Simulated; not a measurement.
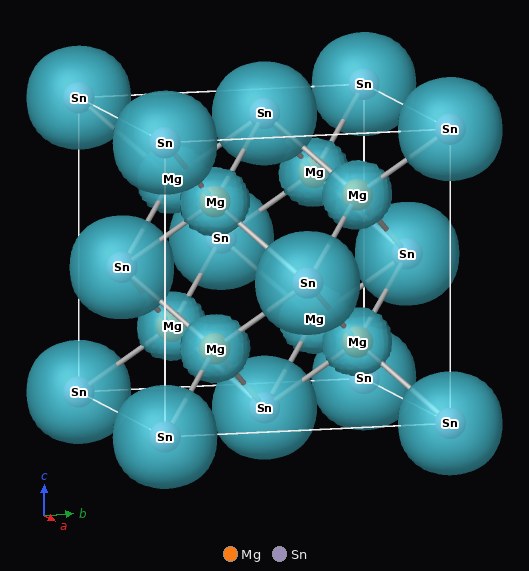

Figure 1: Mg2Sn. Isosurface of the valence pseudo-density at 0.3 e/Å³ (cyan), seen slightly off an axis. Sticks mark near contacts.

Space group Fm-3m.

Theory: DFT PBE, scalar-relativistic, plane waves, PAW.

In a PAW calculation such maps are meaningful between the atoms, not at the nuclei.

Q: Which contacts does the surface bridge?

A: At this value the density breaks into separate islands; it holds about 80 % of the electrons treated as valence (semicore included). It bridges none of the near contacts. It is pinched off along the shortest Mg–Sn (2.95 Å) contacts. On the grid the lowest density along these lines, outside the cores, is 0.15 e/Å³ (Mg–Sn, 2.95 Å).

Timing: a run of the PBE cell relaxation behind this (3 atoms in its input) took 4.3 s of wall time on 2 threads of AMD EPYC 9R45 (Zen 5), with a peak memory of 0.47 GiB. The host was shared, and the program was a development build.
